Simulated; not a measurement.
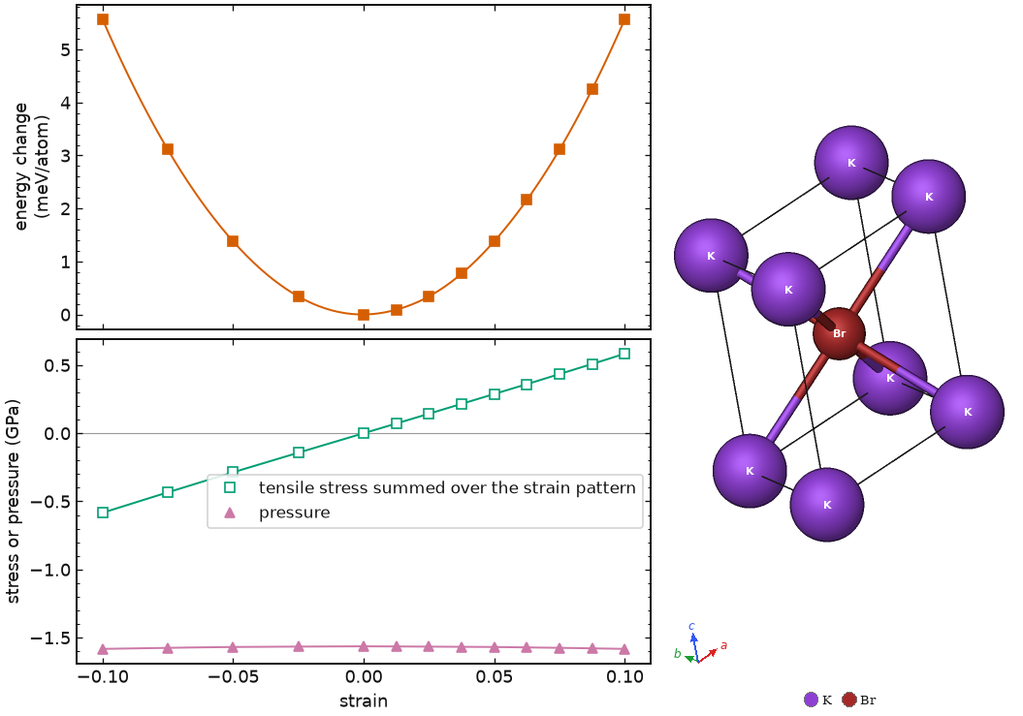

The plot gives the computed energy change, tensile stress summed over the strain pattern and pressure against strain for KBr, space group Fm-3m (No. 225). The cell is drawn beside the plot.

Structure:
```yaml
crystal:
  lattice:
    - [0.00000, 3.29250, 3.29250]
    - [3.29250, 0.00000, 3.29250]
    - [3.29250, 3.29250, 0.00000]
  atoms:
    - { symbol: K, position: [0.00000, 0.00000, 0.00000] }
    - { symbol: Br, position: [0.50000, 0.50000, 0.50000] }
```

Computed with an electronic-structure code: homogeneous strain of a crystal along one Voigt pattern with engineering shear, fractional coordinates fixed, by plane-wave density functional theory with PAW datasets, free energies less that of the undisturbed cell, pressure positive in compression; scalar-relativistic. Level: LDA, no spin polarisation.

| setting | value |
| --- | --- |
| wave cutoff | 420 eV |
| k mesh | 6×6×6 |
| occupations | Gaussian |
| smearing width | 0.05 eV |
| k shift | (0, 0, 0) (mesh steps) |
| start | as given |
| strain pattern | (0, 0, 0, 0, 1, 0) (xx yy zz yz xz xy with engineering shear) |

The points at strain −0.075, −0.025, 0.05 and 0.1 follow from computed ones by symmetry.

> At which strain is the energy change least?

The lowest computed point is at strain 0.0000 (0.00 meV/atom).

> Read off the course of the tensile stress summed over the strain pattern.

It rises from −0.584 GPa at strain −0.1000 to 0.584 GPa at 0.1000, and changes sign near 0.000.

> What does the pressure do across the range?

It goes from −1.583 GPa at strain −0.1000 to −1.583 GPa at 0.1000, not monotonically, with a high of −1.564 GPa at 0.0000.

> Which elastic constant follows from the slope of the stress, and how large is it?

The slope of stress against strain at the start, which at zero pressure is the clamped-ion constant C55, is 5.7 GPa.

Limits of the calculation: reference crystal is not relaxed.

Time and hardware: 9 of the runs behind this (LDA single point; inputs of 2 atoms) took 1.1 to 2.7 s of wall time each (median 1.9 s), on one thread (processor not recorded). Launch command: `dft run input.yaml --threads 1 --pin off --max-ram 1228MiB --backend cpu --events-out ev --progress --plain --runs-dir out`. The program was a development build.
